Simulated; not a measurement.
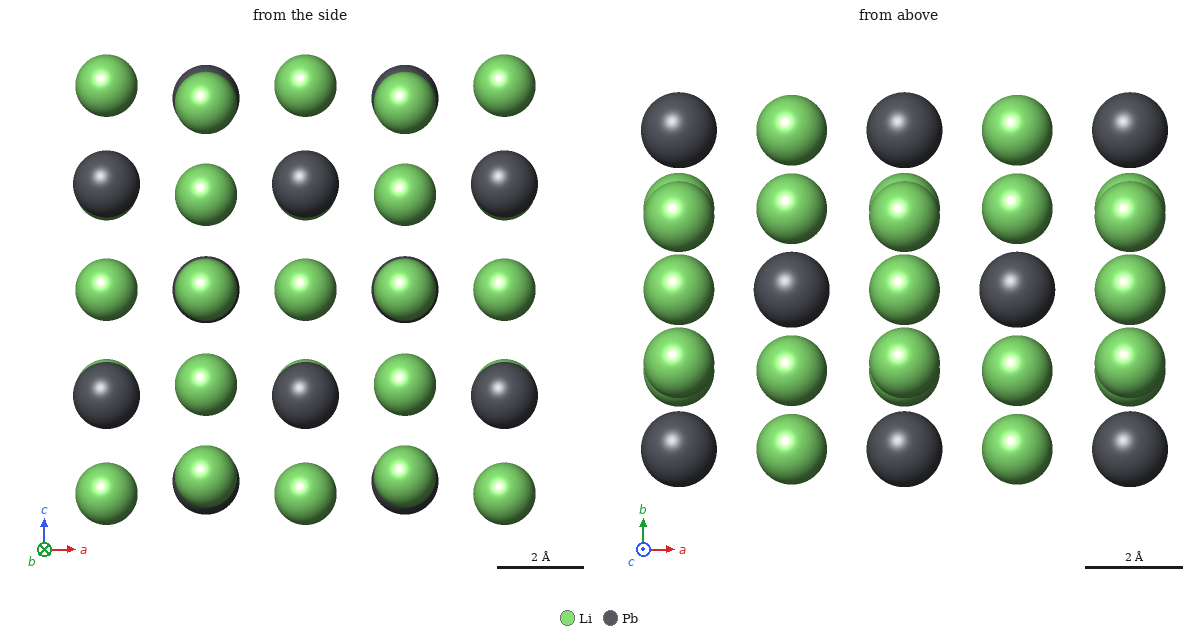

A spheres-only picture of a periodic slab, seen from the side and from above. The surface normal points up in side views; the vacuum is left out. 2×1 cells are drawn in the plane, with atoms at the edges repeated.

The cell holds 15 Li, 5 Pb. The slab was cut from bulk Li3Pb (Fm-3m).

Estimate the thickness.

Answer. About 10 Å from the lowest to the highest atom.

Count the planes and say what each contains, starting at the top.

Answer. Five planes: Li3Pb / Li3Pb / Li3Pb / Li3Pb / Li3Pb.

Which lattice plane is parallel to the surface?

Answer. (1 1 0).

Setup: unnamed code, DFT PBEsol, scalar-relativistic, plane waves, PAW; cutoff 420 eV, an 8×5×1 k-point grid, Gaussian smearing of 0.1 eV, no spin polarisation.

Give the work function of each face.

Answer. 3.78 eV on both faces.

The model was built from a structure as deposited in the Crystallography Open Database, from which, or from its relaxed cell, a slab was cut. The atoms were relaxed in a fixed cell with the program, DFT PBEsol, scalar-relativistic, plane waves, PAW.

Run time: the PBEsol relaxation behind this (20 atoms in its input) took 86 s of wall time on 4 threads of Intel Xeon Platinum 8488C (Sapphire Rapids), with a peak memory of 1.9 GiB. The host was shared, so the time is rough. The program was a development build.
